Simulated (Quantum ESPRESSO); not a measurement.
System: TiAl (space group Pm-3m).

Computed with Quantum ESPRESSO 7.5: plane-wave DFT, no spin polarisation; energies at scaled volumes of the given cell, shape and fractions fixed, counted from the fit's minimum, third-order Birch-Murnaghan fit. All runs: no spin polarisation.

| setting | value |
| --- | --- |
| occupations | Fermi–Dirac |
| smearing width | 0.05 eV |

Settings that differ: PBEsol: density cutoff 4900 eV, wave cutoff 612 eV, k mesh 8×8×8, potentials GBRV-1.5-PBEsol; LDA: density cutoff 4900 eV, wave cutoff 612 eV, k mesh 8×8×8, potentials GBRV-1.5-LDA; r2SCAN: density cutoff 4080 eV, wave cutoff 1020 eV, k mesh 6×6×6, potentials SG15-PBE-1.2.

Predict the energy against volume, with one curve for each functional. The cases: PBEsol; LDA; r2SCAN.

The fitted equilibrium volumes, smallest first, are LDA 15.258, PBEsol 15.718, r2SCAN 16.026 Å³/atom. The fitted bulk moduli, smallest first, are PBEsol 118.5, r2SCAN 119.9, LDA 125.1 GPa.

PBEsol:
```json
{"volume (Å³/atom)": "15.10", "energy (meV/atom)": "9.58"}
{"volume (Å³/atom)": "15.42", "energy (meV/atom)": "2.13"}
{"volume (Å³/atom)": "15.74", "energy (meV/atom)": "0.02"}
{"volume (Å³/atom)": "16.06", "energy (meV/atom)": "2.73"}
{"volume (Å³/atom)": "16.39", "energy (meV/atom)": "9.79"}
{"volume (Å³/atom)": "16.71", "energy (meV/atom)": "20.79"}
{"volume (Å³/atom)": "17.03", "energy (meV/atom)": "35.35"}
```

LDA:
```json
{"volume (Å³/atom)": "15.10", "energy (meV/atom)": "0.64"}
{"volume (Å³/atom)": "15.42", "energy (meV/atom)": "0.69"}
{"volume (Å³/atom)": "15.74", "energy (meV/atom)": "5.71"}
{"volume (Å³/atom)": "16.06", "energy (meV/atom)": "15.26"}
{"volume (Å³/atom)": "16.39", "energy (meV/atom)": "28.91"}
{"volume (Å³/atom)": "16.71", "energy (meV/atom)": "46.24"}
{"volume (Å³/atom)": "17.03", "energy (meV/atom)": "66.85"}
```

r2SCAN:
```json
{"volume (Å³/atom)": "15.10", "energy (meV/atom)": "22.13"}
{"volume (Å³/atom)": "15.42", "energy (meV/atom)": "9.10"}
{"volume (Å³/atom)": "15.74", "energy (meV/atom)": "1.92"}
{"volume (Å³/atom)": "16.06", "energy (meV/atom)": "0.04"}
{"volume (Å³/atom)": "16.39", "energy (meV/atom)": "2.91"}
{"volume (Å³/atom)": "16.71", "energy (meV/atom)": "10.09"}
{"volume (Å³/atom)": "17.03", "energy (meV/atom)": "21.16"}
```

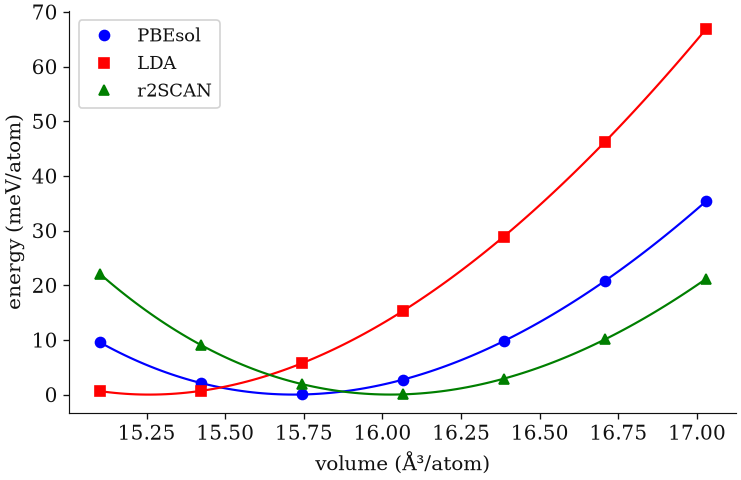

Keep in mind: coarse mesh (r2SCAN); potentials made for another functional (r2SCAN).

Wall time of the runs with 2 atoms in the input: LDA single point (7 runs), 5.1 to 7 s each; PBEsol single point (7 runs), 5.3 to 7.3 s each; LDA equation of state, 39 s; PBEsol equation of state, 41 s; r2SCAN single point (7 runs), 1.7 to 2 min each; r2SCAN equation of state, 13 min. They ran on 2 MPI ranks of Arm Neoverse V1. Launch command: `OMP_NUM_THREADS=1 mpirun -n 2 pw.x -nk 2 -in pw.in > pw.out`. Each time covers all that its run computed. The hosts were shared, so the times are rough.
